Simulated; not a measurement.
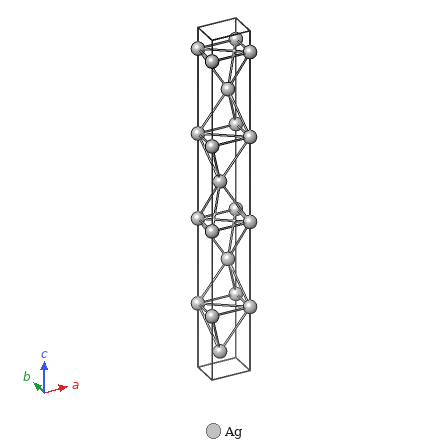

System: Ag, space group P6_3/mmc (No. 194). The picture shows the cell.

Structure:
```yaml
crystal:
  lattice:
    - [-2.90521, 0.00000, 0.00000]
    - [-1.45260, -2.51598, 0.00000]
    - [0.00000, 0.00000, 18.93399]
  atoms:
    - { symbol: Ag, position: [0.33333, 0.33333, 0.06250] }
    - { symbol: Ag, position: [0.33333, 0.33333, 0.56250] }
    - { symbol: Ag, position: [0.66667, 0.66667, 0.31250] }
    - { symbol: Ag, position: [0.66667, 0.66667, 0.81250] }
    - { symbol: Ag, position: [0.00000, 0.00000, 0.93750] }
    - { symbol: Ag, position: [0.00000, 0.00000, 0.43750] }
    - { symbol: Ag, position: [0.00000, 0.00000, 0.18750] }
    - { symbol: Ag, position: [0.00000, 0.00000, 0.68750] }
```

How it was computed, with an electronic-structure code: rigid opening of a crystal across a plane by lengthening cell vector c along the normal, one cut a cell, unrelaxed, by plane-wave density functional theory with PAW datasets, free energies less that of the undisturbed cell; scalar-relativistic. Level: r2SCAN, no spin polarisation.

```tsv
setting	value
wave cutoff	500 eV
k mesh	18×18×3
occupations	Gaussian
smearing width	0.15 eV
k shift	(0, 0, 0) (mesh steps)
start	relaxed
height of the cut	0 (fraction of cell vector c)
```

Describe the result: the separation energy and traction against opening. The opening takes the values −0.30, −0.15, 0.00, 0.25, 0.50, 0.75, 1.00, 1.50, 2.00, 3.00, 4.50, 6.00 Å.

The energy levels off at about 1810 mJ/m², the work of separating the two rigid halves, or 907 mJ/m² for each new face on average. The energy rises on both sides of the starting structure, which is therefore the lowest of these points. The separation energy is 438.3 mJ/m² at opening −0.30 Å and 1813.7 mJ/m² at 6.00 Å; the lowest computed point is at opening 0.00 Å (0.0 mJ/m²). The traction goes from −34.70 GPa at opening −0.30 Å to 0.01 GPa at 6.00 Å, not monotonically, with a high of 11.79 GPa at 0.50 Å.

```json
{"opening (Å)": "-0.30", "separation energy (mJ/m²)": "438.3", "traction (GPa)": "-34.70"}
{"opening (Å)": "-0.15", "separation energy (mJ/m²)": "91.8", "traction (GPa)": "-13.19"}
{"opening (Å)": "0.00", "separation energy (mJ/m²)": "0.0", "traction (GPa)": "-0.22"}
{"opening (Å)": "0.25", "separation energy (mJ/m²)": "140.6", "traction (GPa)": "9.61"}
{"opening (Å)": "0.50", "separation energy (mJ/m²)": "417.8", "traction (GPa)": "11.79"}
{"opening (Å)": "0.75", "separation energy (mJ/m²)": "706.0", "traction (GPa)": "11.00"}
{"opening (Å)": "1.00", "separation energy (mJ/m²)": "960.3", "traction (GPa)": "9.28"}
{"opening (Å)": "1.50", "separation energy (mJ/m²)": "1333.4", "traction (GPa)": "5.78"}
{"opening (Å)": "2.00", "separation energy (mJ/m²)": "1556.1", "traction (GPa)": "3.32"}
{"opening (Å)": "3.00", "separation energy (mJ/m²)": "1749.5", "traction (GPa)": "0.96"}
{"opening (Å)": "4.50", "separation energy (mJ/m²)": "1808.2", "traction (GPa)": "0.10"}
{"opening (Å)": "6.00", "separation energy (mJ/m²)": "1813.7", "traction (GPa)": "0.01"}
```

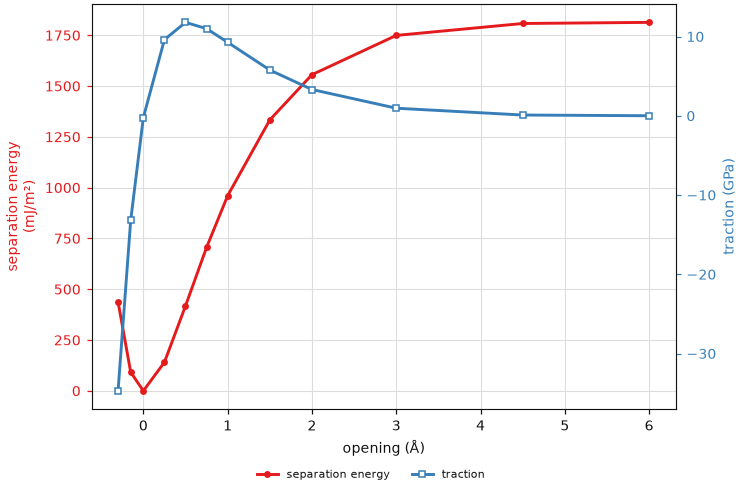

Timing: 12 of the runs behind this (r2SCAN single point; inputs of 8 atoms) took 14 to 49 s of wall time each (median 35 s), on 2 threads of AMD EPYC 9R45 (Zen 5). Launch command: `dft run input.yaml --threads 2 --pin off --max-ram 5120MiB --backend cpu --events-out ev --progress --plain --runs-dir out`. The hosts were shared, so the times are rough. The program was a development build.
